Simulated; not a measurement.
Structure data:

```cif
data_structure
_symmetry_space_group_name_H-M 'P 1'
_symmetry_Int_Tables_number 1
_cell_length_a 4.8277
_cell_length_b 4.8277
_cell_length_c 3.2380
_cell_angle_alpha 90.000
_cell_angle_beta 90.000
_cell_angle_gamma 90.000
_cell_volume 75.47
loop_
_atom_site_label
_atom_site_type_symbol
_atom_site_fract_x
_atom_site_fract_y
_atom_site_fract_z
_atom_site_occupancy
Sn1 Sn 0.00000 0.00000 0.99228 1
Sn2 Sn 0.50000 0.50000 0.50000 1
O1 O 0.30661 0.30661 0.00000 1
O2 O 0.19339 0.80661 0.50000 1
O3 O 0.69339 0.69339 0.00000 1
O4 O 0.80661 0.19339 0.50000 1
```

Say what kind of structure these coordinates give.

Answer. Its composition is SnO2. Strictly the space group is Cmm2 (No. 35, within 0.01 Å). It is a distorted form of a primitive tetragonal structure, space group P4_2/mnm (No. 136) within 0.25 Å: rutile. One cell contains 2 Sn, 4 O, 6 atoms in all. The neighbours of Sn are six O in a distorted octahedral arrangement at 2.07 to 2.11 Å. The O atoms are each bonded to three Sn at 2.07 to 2.11 Å. The bonds build a three-dimensional framework.

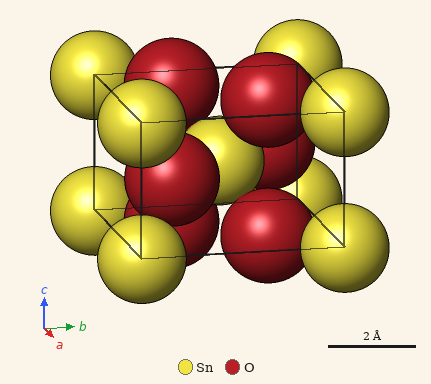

Crystal structure, space-filling style, seen slightly off an axis. The wireframe shows the unit cell. Colours: tin yellow, oxygen red.

The structure was taken from a measured structure from the Crystallography Open Database. The cell was then strained or its atoms displaced on purpose. It was run through an electronic-structure code as a DFT input.

Run time: the PBE single point behind this (6 atoms in its input) needed 17 s on one thread of Arm Neoverse V1, with a peak memory of 0.37 GiB. The command was `dft run input.yaml --threads 1 --pin off --max-ram 2560MiB --backend cpu --events-out ev --progress --plain --runs-dir out`. The host was shared with other jobs. The program was a development build.
